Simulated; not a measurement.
## Electronic structure of TiSi in real space

The calculation's input:

```
crystal:
  lattice:
    - [6.258258468, 0.0, 0.0]
    - [0.0, 3.5137705744, 0.0]
    - [0.0, 0.0, 4.8148834955]
  atoms:
    - { symbol: Ti, position: [0.6761122805, 0.25, 0.3705866202] }
    - { symbol: Ti, position: [0.3238877195, 0.75, 0.6294133798] }
    - { symbol: Ti, position: [0.8238877195, 0.75, 0.8705866202] }
    - { symbol: Ti, position: [0.1761122805, 0.25, 0.1294133798] }
    - { symbol: Si, position: [0.5441211305, 0.25, 0.8536272411] }
    - { symbol: Si, position: [0.4558788695, 0.75, 0.1463727589] }
    - { symbol: Si, position: [0.9558788695, 0.75, 0.3536272411] }
    - { symbol: Si, position: [0.0441211305, 0.25, 0.6463727589] }
basis:
  ecutwfc: 420
kpoints:
  mp_grid: { grid: [6, 12, 8] }
hamiltonian:
  xc: pbesol
scf:
  occupations: { method: gaussian, width: 0.15 }
output:
  forces: true
  stress: true
  eigenvalues: true
  write_density: true
  write_potential: true
  elf: true
  volumetric_format: npy
```

Run with:

```sh
dft run input.yaml --threads 2 --pin off --max-ram 5120MiB --backend cpu --events-out ev --progress --plain --runs-dir out
```

Below, planes, directions and counts refer to the conventional cell (a = 6.26 Å, b = 3.51 Å, c = 4.81 Å, α = 90.00°, β = 90.00°, γ = 90.00°).

Space group Pnma; a structure from a database of computed crystals, not necessarily the ambient phase; changed on purpose from its base cell (strain -0.030 along x and y, -0.030 along z, atoms carried along); computed pressure about 17 GPa in this cell; computed without spin polarisation.

The calculation used DFT PBEsol, scalar-relativistic, plane waves, PAW.

In a PAW calculation such maps are meaningful between the atoms, not at the nuclei.

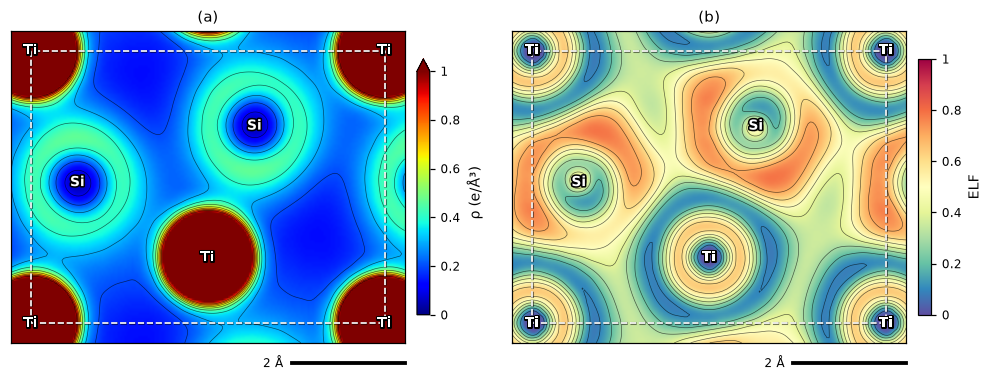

Figure 1. (a) valence electron density; (b) ELF on the (010) plane of the conventional cell.

What does the map show?

Answer. Atoms in the plane: Ti and Si.
Ti–Si (2.47 Å): ρ is about 0.35 e/Å³ halfway; the ELF peaks at about 0.70 in the valence shell of Si, 0.9 Å from its nucleus, and is about 0.35 at the midpoint.
Ti–Si (2.62 Å): the density is about 0.31 e/Å³ at the midpoint; the ELF peaks at about 0.60 in the valence shell of Si, 1.0 Å from its nucleus, and is about 0.35 at the midpoint.
Between the atoms the lowest density in this plane is 0.14 e/Å³.
The features right at Ti lie inside the PAW spheres, where the map follows smoothed inner orbitals and isn't to be read closely.

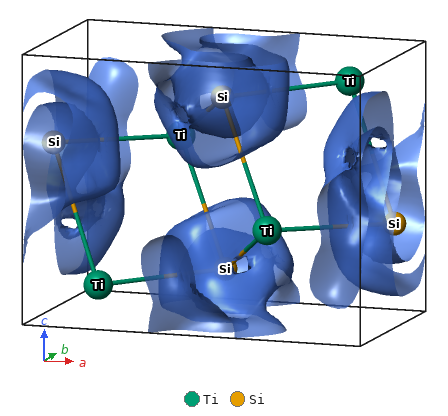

Figure 2. Isosurface of the electron localisation function at 0.65 (blue), seen slightly off an axis. Core shells and regions of very low density are left out. Sticks mark near contacts.

Describe the localisation domains.

Answer. The ELF exceeds this value in channels that run through the cell in one direction, counted in one cell of 8 atoms. Regions shared between cells count once.


Si–Si (2.32 Å): the ELF peaks at about 0.75 between the atoms.

Does the calculation give a band gap?

Answer. It has no gap at the Fermi level at this level of theory.

Time and hardware: the PBEsol single point behind this (8 atoms in its input) needed 23 s (wall time) on 2 threads of Intel Xeon Platinum 8259CL (Skylake/Cascade Lake), with a peak memory of 0.74 GiB. The host was shared, so the time is rough. The program was a development build.
